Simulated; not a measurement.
Here is a crystal structure:

```cif
data_structure
_symmetry_space_group_name_H-M 'F m -3 m'
_symmetry_Int_Tables_number 225
_cell_length_a 4.6045
_cell_length_b 4.6045
_cell_length_c 4.6045
_cell_angle_alpha 90.000
_cell_angle_beta 90.000
_cell_angle_gamma 90.000
_cell_volume 97.62
loop_
_atom_site_label
_atom_site_type_symbol
_atom_site_symmetry_multiplicity
_atom_site_Wyckoff_symbol
_atom_site_fract_x
_atom_site_fract_y
_atom_site_fract_z
_atom_site_occupancy
Zr1 Zr 4 b 0.50000 0.00000 0.00000 1
C1 C 4 a 0.00000 0.00000 0.00000 1
```

Q: Interpret the file: composition, symmetry and coordination.

A: The solid is ZrC. The lattice is face-centred cubic and the space group Fm-3m (No. 225). The structure type is rock salt (NaCl type). The cell comprises 4 formula units: 4 Zr, 4 C. Zr bonds to six C in an octahedral arrangement at 2.30 Å. The coordination shell of C holds six Zr in an octahedral arrangement at 2.30 Å. Some metal-metal contacts may not be counted. The bonds build a three-dimensional framework.

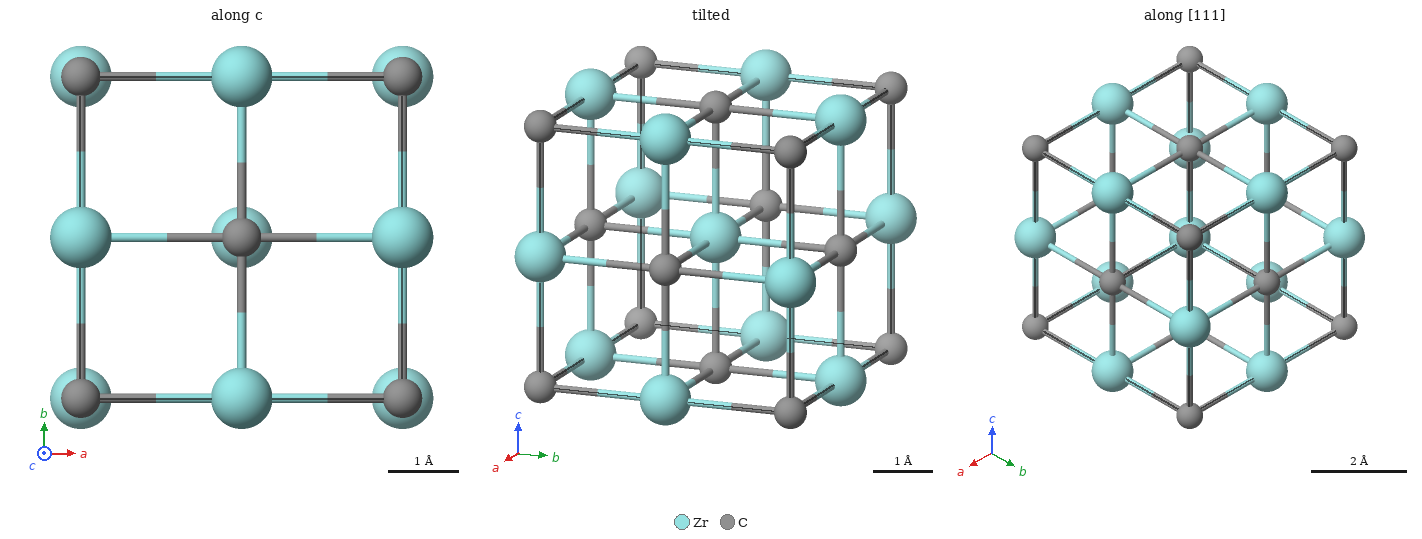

The crystal in a ball-and-stick representation, seen along the c axis, slightly off an axis and along [111]. The frame is the conventional unit cell; atoms at its boundary are shown with their periodic copies.

The initial geometry was a measured structure from the Crystallography Open Database. The cell was then strained or its atoms displaced on purpose. It went into a calculation with the program.

At this level of theory the cell isn't at rest (compressed, at 11 GPa), so its distances can differ from those at equilibrium, the more so the softer the solid.

The run behind this (2 atoms in its input) needed 16 s on one thread of Intel Xeon Platinum 8488C (Sapphire Rapids), with a peak memory of 0.46 GiB. The command was `dft run input.yaml --threads 1 --pin off --max-ram 3072MiB --backend cpu --events-out ev --progress --plain --runs-dir out`. The host was shared, so the time is rough. The program was a development build.
